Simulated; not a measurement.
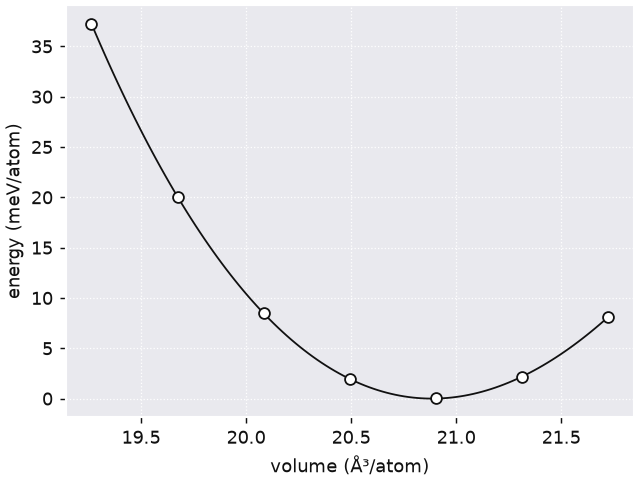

The plot gives the computed energy against volume for AlP, space group P6_3mc (No. 186).

Structure:
```
P Al
1.0
     3.86348    0.00000    0.00000
    -1.93174    3.34587    0.00000
     0.00000    0.00000    6.34144
P Al
2 2
Cartesian
  1.9317 1.1153 5.5483
  0.0000 2.2306 2.3776
  1.9317 1.1153 3.1712
  0.0000 2.2306 0.0004
```

How it was computed, with an electronic-structure code: plane-wave DFT, no spin polarisation; energies at scaled volumes of the given cell, shape and fractions fixed, counted from the fit's minimum, third-order Birch-Murnaghan fit. Level: PBE.

```tsv
setting	value
k mesh	8×8×4
occupations	Fermi–Dirac
smearing width	0.05 eV
potentials	built-in PAW
wave cutoff	420 eV
density cutoff	1680 eV
```

This calculation gives: equilibrium volume 20.89 Å³/atom and bulk modulus 82.6 GPa.

Now Al is replaced by Ga on all its sites, which gives GaP in the same structure. Predict the effect.

The equilibrium volume hardly changes (20.89 and 20.86 Å³/atom) and the bulk modulus falls from 82.6 to 76.6 GPa (−7.3 %).

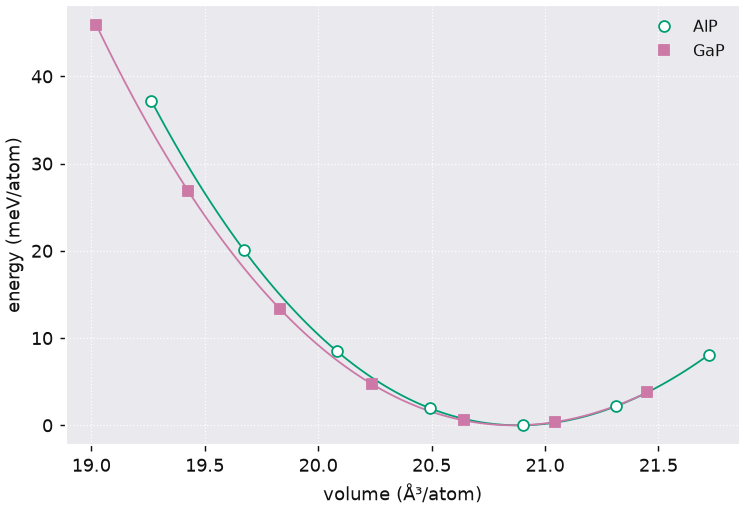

The two results together.

For both, limits of the calculation: the atomic fractions, and in a volume scan the shape, are frozen while scaling, which makes layered, chain and framework solids too stiff.

V0 and the bulk modulus come from third-order Birch–Murnaghan fits.

Run times: of two timed runs behind this (PBE equation of state; inputs of 4 atoms), the shorter took 17 s of wall time and the longer 44 s, on 1 to 2 threads of Intel Xeon at 2.3 GHz or Intel Xeon at 2.7 GHz. The hosts were shared with other jobs. The program was a development build.
